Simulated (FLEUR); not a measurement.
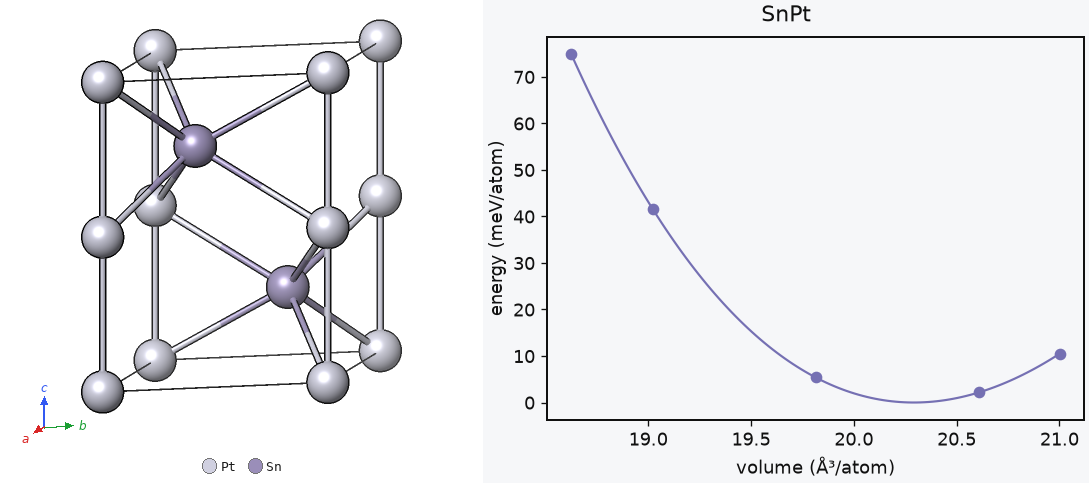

Computed with FLEUR MaX-R8.1 (later development tree): all-electron LAPW DFT, no spin polarisation; energies at scaled volumes of the given cell, shape and fractions fixed, counted from the fit's minimum, third-order Birch-Murnaghan fit. Level: r2SCAN.

- k mesh: 8×8×5
- occupations: Fermi–Dirac
- smearing width: 0.05 eV
- potentials: all electron
- program settings: basis FLAPW, kmax 4.24 1/bohr

Cell as given: a = 4.101 Å, b = 4.101 Å, c = 5.441 Å, α = 90.00°, β = 90.00°, γ = 120.00°; 4 atoms.

Figure. Energy against volume for SnPt, space group P6_3/mmc (No. 194). The conventional cell is drawn beside the plot.

A third-order Birch–Murnaghan fit gives V0 = 20.29 Å³/atom, B0 = 146 GPa and B′ = 5.4. The energy is 74.90 meV/atom at volume 18.63 Å³/atom and 10.53 meV/atom at 21.00 Å³/atom; the lowest computed point is at volume 20.61 Å³/atom (2.16 meV/atom).

Keep in mind: spin-orbit coupling left out, heavy elements; the atomic fractions, and in a volume scan the shape, are frozen while scaling, which makes layered, chain and framework solids too stiff.
